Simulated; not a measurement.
# Cd (R-3m): convergence with smearing width

Aim: find how far smearing width must go before the results for Cd settle, at PBE. This setting moves, with any that are tied to it; all else stays.

Program: an electronic-structure code. These are calculated values, not measurements. Logs are shortened: lines on timing, memory, paths and dates and some standing lists are left out, and cuts for length are marked.

### 1 Starting point

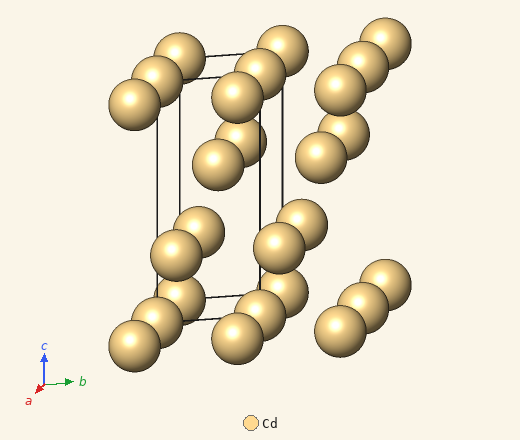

The structure, seen slightly off an axis (cadmium orange).

This isn't the form of Cd at room conditions, which is hcp.

### 2 With smearing width 0.3 eV

File input.yaml:

```yaml
crystal:
  lattice:
    - [1.6080291515, 0.9283960635, 2.44928741]
    - [-1.6080291515, 0.9283960635, 2.44928741]
    - [0.0, -1.856792127, 2.44928741]
  atoms:
    - { symbol: Cd, position: [0.0, 0.0, 0.0] }
kpoints:
  mp_grid: { grid: [10, 10, 10] }
scf:
  occupations: { method: fermi_dirac, width: 0.3 }
hamiltonian:
  xc: pbe
  pseudopotentials: { kind: all_electron, lapw: { basis_error: 0.001 } }
output:
  forces: true
  stress: true
  eigenvalues: true
```

Potentials or basis: all-electron LAPW, scalar-relativistic.

Started as:

```
$ dft run input.yaml --threads 1 --pin off --max-ram 3072MiB --backend cpu --events-out ev --progress --plain --runs-dir out
```

What it wrote:

```text
Warning: RAYON_NUM_THREADS=1 ignored (pool sized by the plan → 1); use --threads N
LAPW: plane waves up to 7.379 Å⁻¹, error target 1.0e-3 eV per atom; small_component_spin mean_spin; Cd in spheres of 1.537 Å, 20 of its electrons in bands, Dirac shells [] (how accurate: hamiltonian.pseudopotentials.lapw.basis_error, Limitations)
band count auto-derived: 15 (N_el = 20.0; filled up to band 10; 14 by the electrons, moments and atoms)
Engine: dft, x86_64-unknown-linux-gnu
Pseudopotentials: kind: all_electron
Pseudopotential: Cd, LAPW, valence charge 20, lapw/all_electron/scalar/gaussian/Cd, Koelling and Harmon's equation, gaussian nucleus
Functional definition: PBE
  parameter kappa = 0.804
  parameter beta = 0.06672455060314922
  exchange = pbe_x(kappa = kappa, mu = beta*pi^2/3)
  correlation = pbe_c(beta = beta)
Crystal: 1 atoms, lattice volume = 21.939 Å³
Basis set: ecut = 207.4760341061637 eV, 161 PW (Γ), exchange–correlation at level 2
Bands: 15, of which v1, the nominal top of the filled ones, is band 10 counted from 1 (9 counted from 0)
Symmetry: 12 space group operations
Space group: R-3m (ITA 166), of the structure as read, at distance tolerance 2.8e-5 Å
k-points: 116 of 1000
Non-local potential: Cd, projectors of the file, none
Initial density: superposition of atomic densities (chi_scale 0.1, normalization cell)
Initial wavefunctions: plane waves of lowest kinetic energy (no species holds an atomic orbital)
Functional: x = pbe(κ = 0.804, μ = 0.2195149727645171), c = pbe(β = 0.06672455060314922)
iter 1 solved again at ethr=9.65e-5 eV; its pass at ethr=1.00e-1 eV (dr2=1.93e-2 eV) is discarded
SCF iter   1: F=—  HF=-152235.530741 eV  |F-HF|=—  |Δ(HF+E_count)|=         —  Δρ=1.12e-2  dr2=1.94e-2  ethr=9.65e-5  ⟨swp⟩=3.1  Hψ=12339  notcnv=0
preconditioner: auto → none  [metal: Δε(μ)=0.184 eV  Ē_g=17.602 eV  σ=0.300 eV  W_gap=0.15  n_scr=8 (ndim 8)  ℏωp=27.5 eV  f_vac=0.000  D(μ)=0.35/eV (n_scr^D=0)  sad-step TF]
SCF iter   2: F=—  HF=-152235.485486 eV  |F-HF|=—  |Δ(HF+E_count)|=   4.53e-2  Δρ=5.66e-3  dr2=6.08e-3  ethr=9.65e-5  ⟨swp⟩=2.0  Hψ=4902  notcnv=0
SCF iter   3: F=—  HF=-152235.482565 eV  |F-HF|=—  |Δ(HF+E_count)|=   2.92e-3  Δρ=3.27e-3  dr2=1.95e-3  ethr=3.04e-5  ⟨swp⟩=2.0  Hψ=4895  notcnv=0
SCF iter   4: F=—  HF=-152235.482862 eV  |F-HF|=—  |Δ(HF+E_count)|=   2.97e-4  Δρ=1.25e-3  dr2=2.83e-4  ethr=9.74e-6  ⟨swp⟩=2.0  Hψ=4895  notcnv=0
iter 5 solved again at ethr=5.25e-8 eV; its pass at ethr=1.41e-6 eV (dr2=1.05e-5 eV) is discarded
SCF iter   5: F=—  HF=-152235.482886 eV  |F-HF|=—  |Δ(HF+E_count)|=   2.46e-5  Δρ=2.39e-4  dr2=1.05e-5  ethr=5.25e-8  ⟨swp⟩=2.0  Hψ=8319  notcnv=0
SCF iter   6: F=—  HF=-152235.482889 eV  |F-HF|=—  |Δ(HF+E_count)|=   2.43e-6  Δρ=2.31e-5  dr2=9.71e-8  ethr=5.23e-8  ⟨swp⟩=2.0  Hψ=4896  notcnv=0
SCF iter   7: F=-152235.482889 eV  HF=-152235.482889 eV  |F-HF|=3.78e-10  |Δ(HF+E_count)|=   3.47e-8  Δρ=1.26e-6  dr2=2.66e-10  ethr=4.85e-10  ⟨swp⟩=2.7  Hψ=5036  notcnv=0
SCF 1 converged in 7 iterations: F = -152235.482889 eV  dr2 = 2.66e-10
SCF converged after 7 iterations
Free energy (F): -152235.482889 eV
Harris-Foulkes:  -152235.482889 eV  (|F-HF|=3.78e-10)
Internal energy: -152235.380122 eV  (E = F + TS)
E sigma→0 (E₀):  -152235.431506 eV
Entropy (-TS):   -0.102766 eV (-102.766 meV/atom)
Fermi energy:    15.458282 eV
--- Per-component energies (eV) ---
  E_band       = -376.701623
  E_kinetic    = 159477.039372
  E_xc         = -4209.669234
  E_electrostatic = -307502.750261  (all electrons and nuclei)
  E_smearing   = -0.102766  (= −TS)
  E_closure    = 0.000000  (closes the sum)
  E_atoms      = -152234.696607  (free atoms, spherical and without spin; not in F)
  Σ components = -152235.482889   (vs F -152235.482889, Δ=0.00e0)
  Basis errors (estimates in eV, not in F): energy 2.2e-4 per atom: plane waves 2.2e-4 (1.1e-4 summed), levels above the bands 3.7e-24, relativity 4.5e-8, radial functions 3.1e-6, core shells 2.5e-8; eigenvalues (radial functions only) 2.7e-5; not estimated: angular momenta, meshes, grids; target (lapw.basis_error) 1.0e-3; muffin-tin radii Cd 1.537 Å
--- Forces (eV/Å), atoms counted from 1 ---
  atom   1  Cd     0.00000000     0.00000000     0.00000000
  max |Σ_I F_I| component: 2.47e-32 eV/Å
--- Stress (GPa, compression-positive) ---
        2.177953      -0.000000      -0.000000
       -0.000000       2.177953       0.000000
       -0.000000       0.000000       2.427241
  P = ⅓ Tr σ = 2.2610 GPa (22.610 kbar)
--- Band table (eV; the first three rows and the last of 116) ---
  k-point 0: bands = ["-87.5221", "-48.5550", "-48.5550", "-48.5488", "6.2437", "6.2437", "6.4533", "6.7380", "6.8048", "6.8048", "28.3302", "29.3526", "29.3526", "31.9915", "33.0681"]
  k-point 1: bands = ["-87.5219", "-48.5577", "-48.5553", "-48.5498", "6.2296", "6.2668", "6.4862", "6.7984", "6.8006", "6.9950", "26.6302", "28.6483", "29.1741", "31.5663", "33.4302"]
  k-point 2: bands = ["-87.5213", "-48.5655", "-48.5561", "-48.5517", "6.1311", "6.2982", "6.5521", "6.8220", "6.8314", "7.8076", "23.0330", "28.5449", "28.7695", "30.8467", "33.1602"]
  k-point 115: bands = ["-87.5185", "-48.5917", "-48.5636", "-48.5636", "5.8556", "6.3201", "6.3201", "7.2110", "7.2110", "13.5485", "15.0153", "26.7788", "26.7788", "27.3494", "30.9905"]
```

Run time: 27 s. Hardware: 1 thread of Intel Xeon at 2.50GHz (Skylake/Cascade Lake), shared host; peak memory 0.3 GiB.

Results:

```yaml
Free_energy: -152235.4829 eV
Pressure: 2.3 GPa
Band_gap_on_the_k_mesh: none (metal or under the smearing width)
```

### 3 With smearing width 0.2 eV

input.yaml, as its differences from that of step 2:

```diff
@@ -10,3 +10,3 @@
 scf:
-  occupations: { method: fermi_dirac, width: 0.3 }
+  occupations: { method: fermi_dirac, width: 0.2 }
 hamiltonian:
```

Potentials or basis: all-electron LAPW, scalar-relativistic.

Started as:

```
$ dft run input.yaml --threads 1 --pin off --max-ram 3072MiB --backend cpu --events-out ev --progress --plain --runs-dir out
```

It took 25 s on 1 thread of Intel Xeon at 2.50GHz (Skylake/Cascade Lake), shared host; peak memory 0.3 GiB.

Results:

```
Free energy            : -152235.4541 eV
Pressure               : 2.1 GPa
Band gap on the k mesh : none (metal or under the smearing width)
```

### 4 With smearing width 0.15 eV

input.yaml, as its differences from that of step 3:

```diff
@@ -10,3 +10,3 @@
 scf:
-  occupations: { method: fermi_dirac, width: 0.2 }
+  occupations: { method: fermi_dirac, width: 0.15 }
 hamiltonian:
```

Started as:

```
$ dft run input.yaml --threads 1 --pin off --max-ram 3072MiB --backend cpu --events-out ev --progress --plain --runs-dir out
```

Run time: 24 s. Hardware: 1 thread of Intel Xeon at 2.50GHz (Skylake/Cascade Lake), shared host; peak memory 0.3 GiB.

Results:

- Free energy: -152235.4438 eV
- Pressure: 2.1 GPa
- Band gap on the k mesh: none (metal or under the smearing width)

### 5 With smearing width 0.1 eV

input.yaml, as its differences from that of step 4:

```diff
@@ -10,3 +10,3 @@
 scf:
-  occupations: { method: fermi_dirac, width: 0.15 }
+  occupations: { method: fermi_dirac, width: 0.1 }
 hamiltonian:
```

Started as:

```
$ dft run input.yaml --threads 1 --pin off --max-ram 3072MiB --backend cpu --events-out ev --progress --plain --runs-dir out
```

Run time: 24 s. Hardware: 1 thread of Intel Xeon at 2.50GHz (Skylake/Cascade Lake), shared host; peak memory 0.3 GiB.

Results:

| Quantity | Value |
| --- | --- |
| Free energy | -152235.4364 eV |
| Pressure | 2.0 GPa |
| Band gap on the k mesh | none (metal or under the smearing width) |

### 6 With smearing width 0.05 eV

input.yaml, as its differences from that of step 5:

```diff
@@ -10,3 +10,3 @@
 scf:
-  occupations: { method: fermi_dirac, width: 0.1 }
+  occupations: { method: fermi_dirac, width: 0.05 }
 hamiltonian:
```

Potentials or basis: all-electron LAPW, scalar-relativistic.

Started as:

```
$ dft run input.yaml --threads 1 --pin off --max-ram 3072MiB --backend cpu --events-out ev --progress --plain --runs-dir out
```

Run time: 23 s. Hardware: 1 thread of Intel Xeon at 2.50GHz (Skylake/Cascade Lake), shared host; peak memory 0.3 GiB.

What came out:

```
Free energy            : -152235.4325 eV
Pressure               : 2.1 GPa
Band gap on the k mesh : none (metal or under the smearing width)
```

### 7 With smearing width 0.025 eV

input.yaml, as its differences from that of step 6:

```diff
@@ -10,3 +10,3 @@
 scf:
-  occupations: { method: fermi_dirac, width: 0.05 }
+  occupations: { method: fermi_dirac, width: 0.025 }
 hamiltonian:
```

Started as:

```
$ dft run input.yaml --threads 1 --pin off --max-ram 3072MiB --backend cpu --events-out ev --progress --plain --runs-dir out
```

Run time: 22 s. Hardware: 1 thread of Intel Xeon at 2.50GHz (Skylake/Cascade Lake), shared host; peak memory 0.3 GiB.

It converged, with:

- Free energy: -152235.4318 eV
- Pressure: 2.1 GPa
- Band gap on the k mesh: none (metal or under the smearing width)

### 8 With smearing width 0.01 eV

input.yaml, as its differences from that of step 7:

```diff
@@ -10,3 +10,3 @@
 scf:
-  occupations: { method: fermi_dirac, width: 0.025 }
+  occupations: { method: fermi_dirac, width: 0.01 }
 hamiltonian:
```

Started as:

```
$ dft run input.yaml --threads 1 --pin off --max-ram 3072MiB --backend cpu --events-out ev --progress --plain --runs-dir out
```

It took 23 s on 1 thread of Intel Xeon at 2.50GHz (Skylake/Cascade Lake), shared host; peak memory 0.3 GiB.

Results (log left out):

```
Free energy            : -152235.4315 eV
Pressure               : 2.1 GPa
Band gap on the k mesh : none (metal or under the smearing width)
```

### 9 Result

```
smearing width  energy less the tightest run, at zero smearing (meV/atom)  pressure (GPa)  SCF cycles  CPU time (s)  peak memory (GiB)
        0.3 eV                                                      -0.10            2.26           7            19                0.3
        0.2 eV                                                       0.63            2.11           7            18                0.3
       0.15 eV                                                       0.93            2.06           7            18                0.3
        0.1 eV                                                       0.72            2.04           7            18                0.3
       0.05 eV                                                      -0.05            2.06           7            18                0.3
      0.025 eV                                                      -0.11            2.07           7            17                0.3
       0.01 eV                                                       0.00            2.08           7            19                0.3
```

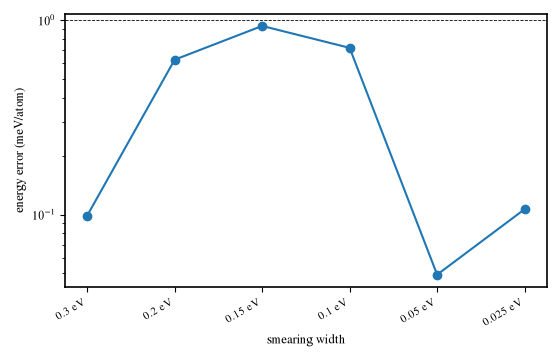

Size of the energy error against the tightest run, which is left out; errors under 0.01 meV/atom are drawn at 0.01, and the dashed line marks 1 meV/atom.

Against the tightest run, the energy stays within 1 meV/atom from 0.3 eV on; the pressure stays within 0.1 GPa from 0.2 eV on. Narrower smearing needs a denser k mesh, so at a fixed mesh the narrowest width isn't the most accurate. The tightest run that finished is the yardstick and may itself not be fully converged.
